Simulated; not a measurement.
The cell of RbLaS2 (R-3m, No. 166). Origin of the cell: the geometry relaxed with DFT, PBE, plane waves, PAW.

```
Rb La S
1.0
     4.32784    0.00000    0.00000
    -2.16392    3.74802    0.00000
     0.00000    0.00000   23.04539
Rb La S
3 3 6
Direct
  0.00000 0.00000 0.00000
  0.66667 0.33333 0.33333
  0.33333 0.66667 0.66667
  0.66667 0.33333 0.83333
  0.33333 0.66667 0.16667
  0.00000 0.00000 0.50000
  0.33333 0.66667 0.89916
  0.00000 0.00000 0.76750
  0.00000 0.00000 0.23250
  0.66667 0.33333 0.10084
  0.66667 0.33333 0.56583
  0.33333 0.66667 0.43417
```

Bond valence s = exp((R0 − d)/b), R0 fitted to published crystal structures with b = 0.37 Å; R0 in Å: Rb+–S 2.682; La3+–S 2.630.

**Calculate the bond-valence sums (anions within 5 Å).**

```
site              x, y, z  formal valence  bond-valence sum  difference
 Rb1  0.000, 0.000, 0.000              +1              0.83       -0.17
 La1  0.667, 0.333, 0.833              +3              2.72       -0.28
  S1  0.333, 0.667, 0.899              −2              1.78       -0.22
```

The global instability index (root mean square of the differences over all atoms) is 0.23 v.u.: above 0.2, which by the usual rule of thumb marks a strained structure, or a parameter that doesn't suit the bond. Cells relaxed with PBE tend to have slightly long bonds, which would lower such sums; a cell held at other lengths needn't follow.

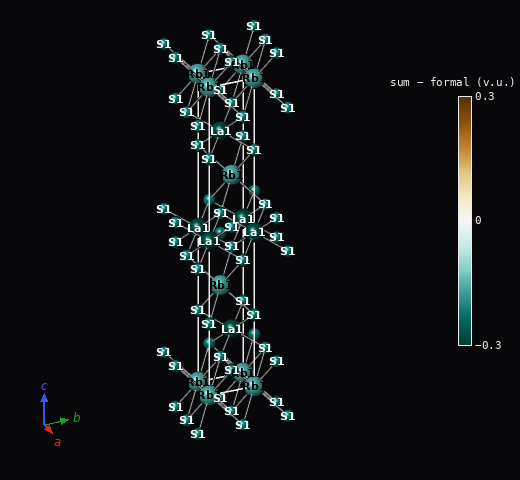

Atoms coloured by sum less the size of the formal valence, view slightly off an axis.

The PBE relaxation behind this (4 atoms in its input) took 15 s on 2 threads of Arm Neoverse V1, with a peak memory of 0.44 GiB. The command was `dft run input.yaml --threads 2 --pin off --max-ram 2211MiB --backend cpu --events-out ev --progress --plain --runs-dir out`. The host was shared with other jobs. The program was a development build.
